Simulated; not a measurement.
System: rocksalt KI, space group Fm-3m (No. 225), 2 atoms in the primitive cell; cubic a = 7.049 Å. Run without spin-orbit coupling: PBE, all-electron LAPW, 8×8×8 k mesh, Fermi-Dirac smearing of 0.01 eV. Run with it: PBE, all-electron LAPW, 8×8×8 k mesh, Fermi-Dirac smearing of 0.01 eV. Neither carries moments.

Without spin-orbit coupling the direct gap is 3.98 eV at Γ.

What does spin-orbit coupling change near the gap?

Answer. The threefold valence top at Γ (six states with spin) splits into a fourfold level on top and a twofold one 1.02 eV below it, the split-off level. The vertical gap goes from 3.98 to 3.66 eV at Γ. A third of the splitting is 0.34 eV, which accounts for the change at Γ: the fourfold level rises by about that much. The smallest gap over all k points computed narrows from 3.98 eV (valence top at Γ, conduction bottom at Γ) to 3.66 eV.

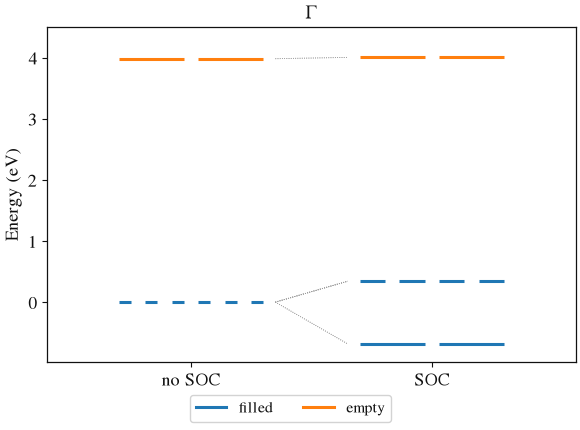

Levels at Γ, each bar one state with spin counted. Zero is the valence top without spin-orbit coupling, and the two sets are aligned on the mean of the six top valence states at Γ.

LDA, GGA and most meta-GGA functionals understate gaps.

Time and hardware: of two timed runs behind this (inputs of 2 atoms), the shorter took 5.5 s of wall time and the longer 46 s, on one thread of Arm Neoverse V2 (where recorded). Some hosts were shared, so the times are rough. The program was a development build.
